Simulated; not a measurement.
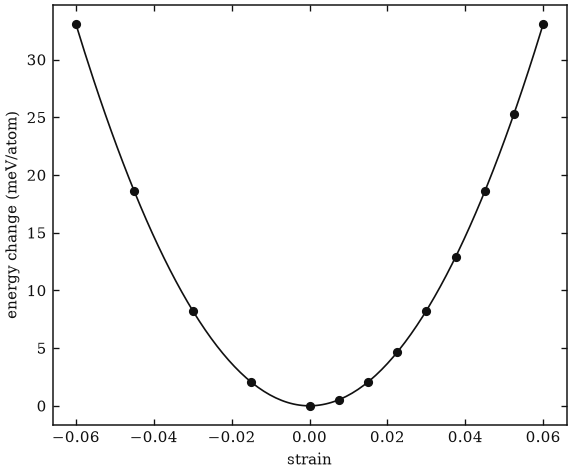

Plotted: energy change against strain for SiC, space group F-43m (No. 216).

The given structure:
```
CELL_PARAMETERS angstrom
0.00000 2.17814 2.17814
2.17814 0.00000 2.17814
2.17814 2.17814 0.00000
ATOMIC_POSITIONS crystal
Si 0.00000 0.00000 0.00000
C 0.75000 0.75000 0.75000
```

Method: homogeneous strain of a crystal along one Voigt pattern with engineering shear, fractional coordinates fixed, by plane-wave density functional theory with PAW datasets, free energies less that of the undisturbed cell, pressure positive in compression; scalar-relativistic. Level: r2SCAN, no spin polarisation.

```tsv
setting	value
wave cutoff	500 eV
k mesh	10×10×10
occupations	Gaussian
smearing width	0.05 eV
k shift	(0, 0, 0) (mesh steps)
start	relaxed
strain pattern	(0, 0, 0, 0, 1, 0) (xx yy zz yz xz xy with engineering shear)
```

The points at strain −0.045, −0.015, 0.03 and 0.06 follow from computed ones by symmetry.

From this curve and the settings, what does the calculation give for the tensile stress summed over the strain pattern, pressure and gap on the k mesh at the same points?

The tensile stress summed over the strain pattern rises from −17.1 GPa at strain −0.0600 to 17.1 GPa at 0.0600, and changes sign near 0.000. The pressure goes from 1.072 GPa at strain −0.0600 to 1.072 GPa at 0.0600, not monotonically, with a low of 0.007 GPa at 0.0000. The gap on the k mesh stays open and runs from 1.388 eV at strain −0.0600 to 1.388 eV at 0.0600, with its largest value, 1.713 eV, at 0.0000.

| strain | tensile stress summed over the strain pattern (GPa) | pressure (GPa) | gap on the k mesh (eV) |
| --- | --- | --- | --- |
| −0.0600 | −17.1 | 1.072 | 1.388 |
| −0.0450 | −12.8 | 0.605 | 1.496 |
| −0.0300 | −8.5 | 0.273 | 1.587 |
| −0.0150 | −4.3 | 0.073 | 1.660 |
| 0.0000 | 0.0 | 0.007 | 1.713 |
| 0.0075 | 2.1 | 0.024 | 1.689 |
| 0.0150 | 4.3 | 0.073 | 1.660 |
| 0.0225 | 6.4 | 0.156 | 1.626 |
| 0.0300 | 8.5 | 0.273 | 1.587 |
| 0.0375 | 10.7 | 0.422 | 1.543 |
| 0.0450 | 12.8 | 0.605 | 1.496 |
| 0.0525 | 15.0 | 0.822 | 1.444 |
| 0.0600 | 17.1 | 1.072 | 1.388 |

Time and hardware: 9 of the runs behind this (r2SCAN single point; inputs of 2 atoms) took 3.1 to 12 s of wall time each (median 9.4 s), on one thread of Intel Xeon Platinum 8259CL (Skylake/Cascade Lake). Launch command: `dft run input.yaml --threads 1 --pin off --max-ram 2560MiB --backend cpu --events-out ev --progress --plain --runs-dir out`. The hosts were shared, and the program was a development build.
